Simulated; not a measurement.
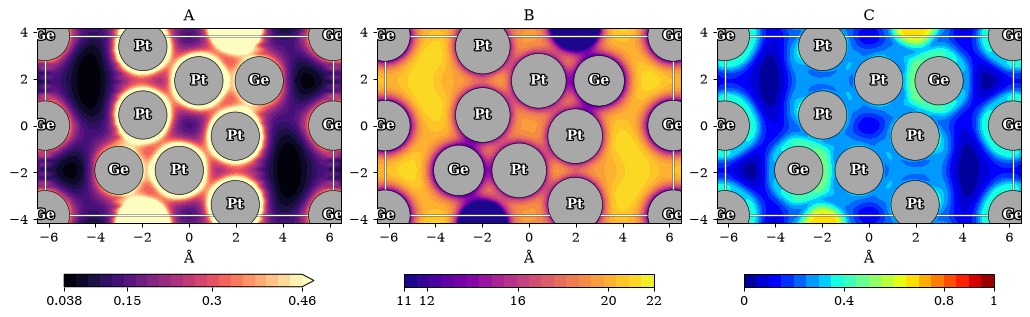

Ge2Pt3: 3 fields on the (100) plane of the conventional cell, with unlabelled colour scales. Grey discs cover the atomic cores.

Space group Cmcm; a structure taken from a database or generated by program, which may or may not match a known phase; computed pressure about −5 GPa in this cell.

Theory: DFT r2SCAN, scalar-relativistic, plane waves, PAW.

```
CELL_PARAMETERS angstrom
3.53059 0.00000 0.00000
0.00000 12.31609 0.00000
0.00000 0.00000 7.65684
ATOMIC_POSITIONS crystal
Ge 0.00000 0.50000 0.50000
Ge 0.50000 0.00000 0.50000
Ge 0.00000 0.50000 0.00000
Ge 0.50000 0.00000 0.00000
Ge 0.00000 0.24338 0.25000
Ge 0.50000 0.74338 0.25000
Ge 0.00000 0.75662 0.75000
Ge 0.50000 0.25662 0.75000
Pt 0.00000 0.03386 0.25000
Pt 0.50000 0.53386 0.25000
Pt 0.00000 0.96614 0.75000
Pt 0.50000 0.46614 0.75000
Pt 0.00000 0.83965 0.44095
Pt 0.50000 0.33965 0.44095
Pt 0.00000 0.16035 0.55905
Pt 0.50000 0.66035 0.55905
Pt 0.00000 0.16035 0.94095
Pt 0.50000 0.66035 0.94095
Pt 0.00000 0.83965 0.05905
Pt 0.50000 0.33965 0.05905
```

The panels show electron localisation function, electrostatic potential energy of an electron and valence pseudo-density in some order. Assign them.

Answer. Panel A: valence pseudo-density. Panel B: electrostatic potential energy of an electron (low next to the atoms, rising into the space between them). Panel C: electron localisation function. From the grid: Ge–Pt (2.58 Å): ρ is about 0.46 e/Å³ halfway, with its minimum of 0.41 e/Å³ about 1.2 Å from Ge; the ELF is about 0.40 at the midpoint.

Timing: the r2SCAN single point behind this (10 atoms in its input) took 3 min on 4 threads of Intel Xeon Platinum 8488C (Sapphire Rapids), with a peak memory of 4.7 GiB. The command was `dft run input.yaml --threads 4 --pin off --max-ram 8192MiB --backend cpu --events-out ev --progress --plain --runs-dir out`. The host was shared with other jobs. The program was a development build.
